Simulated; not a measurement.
BiBrO

```yaml
crystal:
  lattice:
    - [3.92574, 0.00000, 0.00000]
    - [0.00000, 3.92574, 0.00000]
    - [0.00000, 0.00000, 8.52611]
  atoms:
    - { symbol: Bi, position: [0.00000, 0.50000, 0.14623] }
    - { symbol: Bi, position: [0.50000, 0.00000, 0.85377] }
    - { symbol: Br, position: [0.00000, 0.50000, 0.66828] }
    - { symbol: Br, position: [0.50000, 0.00000, 0.33172] }
    - { symbol: O, position: [0.00000, 0.00000, 0.00000] }
    - { symbol: O, position: [0.50000, 0.50000, 0.00000] }
```

Space group P4/nmm.

Theory: DFT r2SCAN, scalar-relativistic, plane waves, PAW.

Question: What can the converged valence pseudo-density and electron localisation function tell about the bonding?

Answer: Bi–O (2.33 Å): ρ is about 0.47 e/Å³ halfway; the ELF peaks at about 0.85 in the valence shell of O, 0.6 Å from its nucleus, and drops to about 0.20 between the two atoms; no shared electron pair shows on this line.

Question: Metal or insulator at this level of theory?

Answer: It is gapped, with a Kohn–Sham gap of 2.7 eV at the computed k-points (the band edges may lie off the mesh, which would make the gap smaller).

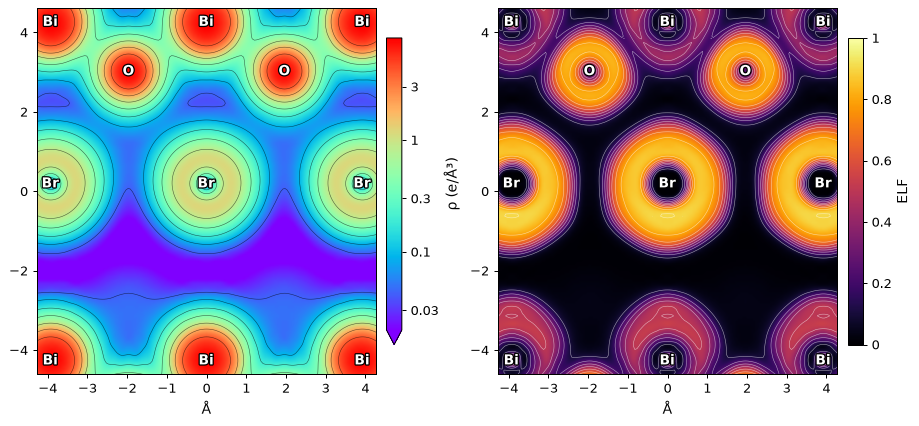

Computed valence pseudo-density and electron localisation function on the (100) plane of the conventional cell, in this order. 

Run time: a run of the r2SCAN cell relaxation behind this (6 atoms in its input) took 2.4 min of wall time on one thread of Intel Xeon Platinum 8488C (Sapphire Rapids). Launch command: `dft run input.yaml --threads 1 --pin off --max-ram 2560MiB --backend cpu --events-out ev --progress --plain --runs-dir out`. The host was shared, so the time is rough. The program was a development build.
